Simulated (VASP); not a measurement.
```
Ba Nb N O
1.0
     4.20346    0.00000    0.00000
     0.00000    4.20346    0.00000
     0.00000    0.00000    4.18552
Ba Nb N O
1 1 1 2
Cartesian
  0.0000 0.0000 0.0000
  2.1017 2.1017 2.0928
  2.1017 2.1017 0.0000
  0.0000 2.1017 2.0928
  2.1017 0.0000 2.0928
```

Space group P4/mmm; a structure from a database of computed crystals, not necessarily the ambient phase; computed pressure about −12 GPa in this cell.

These are results of Kohn-Sham DFT of a periodic cell, PBEsol, VASP PAW PBE potentials, recommended (VASP), not measurements.

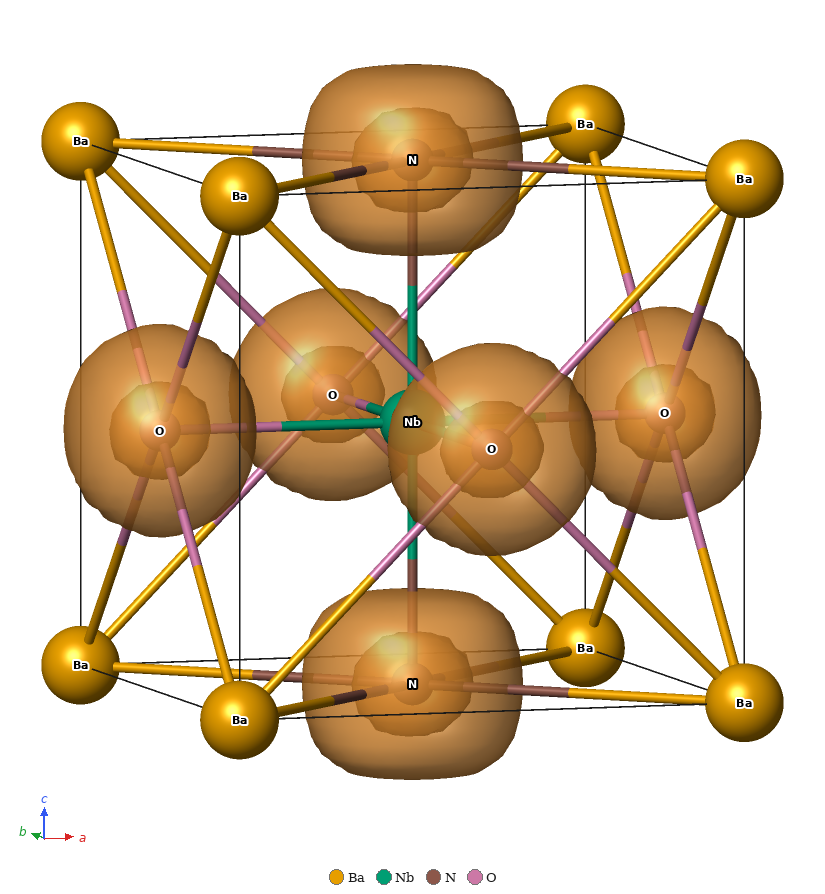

BaNbNO2. Isosurface of the electron localisation function at 0.75 (orange), seen slightly off an axis. Core shells and regions of very low density are left out. Sticks mark near contacts.

In a PAW calculation such maps are meaningful between the atoms, not at the nuclei.

Q: What do the ELF domains correspond to?

A: The surface consists of one region wrapped around N (its valence shell) and two regions wrapped around O (the valence shell of each), counted in one cell of 5 atoms. Regions shared between cells count once.

Values along the shortest contacts:
Nb–N (2.09 Å): the ELF peaks at about 0.85 in the valence shell of N, 0.6 Å from its nucleus, and drops to about 0.25 between the two atoms: no localised pair shows between them. Nb–O (2.10 Å): the ELF peaks at about 0.85 in the valence shell of O, 0.6 Å from its nucleus, and drops to about 0.20 between the two atoms; no shared electron pair shows on this line.

Cost: the PBEsol single point behind this (5 atoms in its input) needed 15 s on one MPI rank of Intel Xeon 6975P-C (Granite Rapids). Command: `mpirun -np 1 vasp_std > vasp.out`. The host was shared with other jobs.
